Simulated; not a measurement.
Lu

```xyz
2
Lattice="3.4316 0.0000 0.0000 -1.7158 2.9718 0.0000 0.0000 0.0000 5.4376" Properties=species:S:1:pos:R:3 pbc="T T T"
Lu    1.7158    0.9906    4.0782
Lu    0.0000    1.9812    1.3594
```

Space group P6₃/mmc; computed pressure about 3 GPa in this cell.

Method: Kohn-Sham DFT of a periodic cell, PBE, built-in PAW.

Question: What will maps of the valence pseudo-density and electron localisation function show?

Answer: Lu–Lu (3.43 Å): the density is about 0.12 e/Å³ at the midpoint; the ELF is about 0.25 at the midpoint; no shared electron pair shows on this line.

Question: Does the calculation make it a metal, or give it a gap?

Answer: It has no gap at the Fermi level in this calculation.

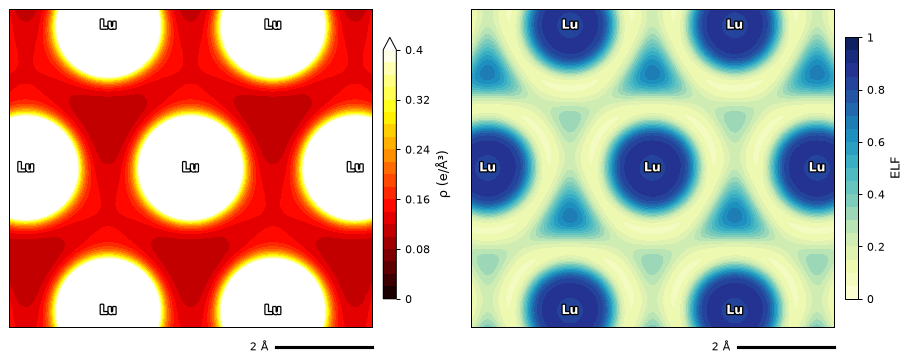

Computed valence pseudo-density and electron localisation function on the (001) plane of the conventional cell, in this order. 

The density is the valence pseudo-density of a PAW calculation; it isn't the true density close to the nuclei.

Cost: a run of the PBE single point behind this (2 atoms in its input) took 4.6 s (wall time) on one thread of Intel Xeon at 2.3 GHz, with a peak memory of 0.37 GiB. The host was shared, so the time is rough. The program was a development build.
